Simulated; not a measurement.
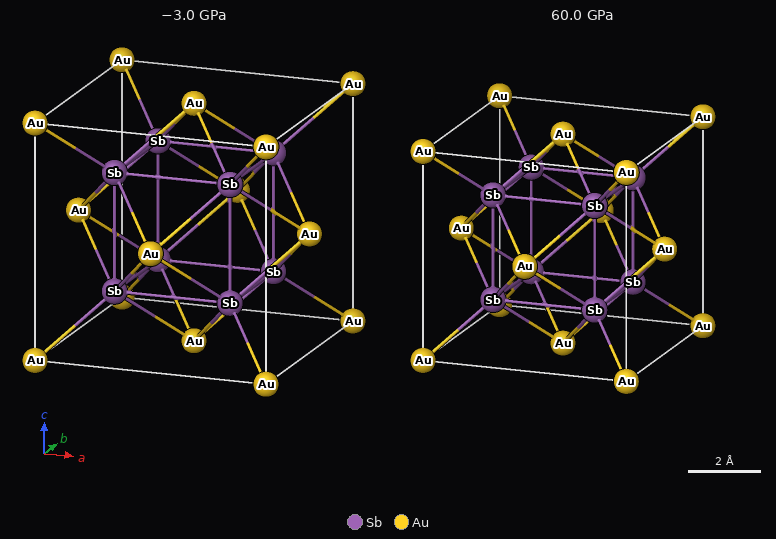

A crystal of Sb₂Au (set up in Fm-3m), relaxed (cell and atoms) at several target pressures. The picture shows the first and the last member. A ball-and-stick model of the conventional cell (4 times the calculation's cell), seen slightly off an axis. Lengths and directions refer to the drawn axes.

Computed with an electronic-structure code: DFT r2SCAN, scalar-relativistic, plane waves, PAW. Settings: plane-wave cutoff 500 eV; k-point mesh 10 × 10 × 10 at −3.0 to 8.0, 12 × 12 × 12 at 15.0 to 60.0 GPa; occupations gaussian; smearing width 0.1 eV; no spin polarisation; cell and atoms relaxed; force threshold 0.008 eV/Å.

| pressure (GPa) | volume (Å³/atom) | a (Å) |
| --- | --- | --- |
| −3.0 | 27.810 | 6.936 |
| 0.0 | 26.638 | 6.837 |
| 3.0 | ? | ? |
| 8.0 | 24.509 | 6.650 |
| 15.0 | 23.229 | 6.532 |
| 30.0 | 21.321 | 6.348 |
| 60.0 | 18.977 | 6.107 |

One row is withheld. What does the calculation give there?

Answer. Murnaghan's form V = V₀(1 + B′P/B₀)^(−1/B′), with V₀ = 26.638 Å³ from the row at zero pressure, fits the other rows with B₀ = 80.0 GPa and B′ = 4.23 (largest miss 0.062 Å³). At 3.0 GPa it gives 26.638 × (1 + 4.23 × 3.0/80.0)^(−1/4.23) = 25.727 Å³ per atom. The calculation gives 25.720 Å³/atom (a = 6.758 Å). The estimate is 0.007 Å³/atom too high. From the first member to the last: Sb–Sb 3.468 → 3.053 Å, Au–Sb 3.004 → 2.644 Å.

The whole series:

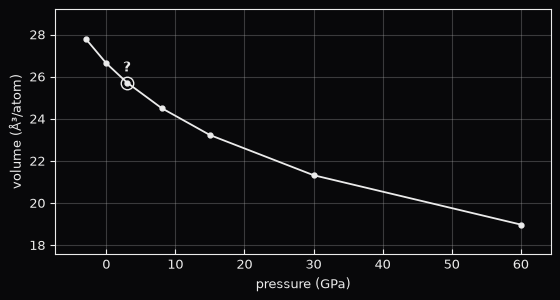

Each member starts from this one structure; whether another phase lies lower wasn't checked.

Time and hardware: 7 of the runs behind this (inputs of 3 atoms) took 15 to 32 s of wall time each (median 19 s), on one thread of AMD EPYC 9R45 (Zen 5) or Arm Neoverse V1. Among them: r2SCAN cell relaxation, 32 s. Launch command: `dft run input.yaml --threads 1 --pin off --max-ram 2560MiB --backend cpu --events-out ev --progress --plain --runs-dir out`. The hosts were shared, so the times are rough. The program was a development build.
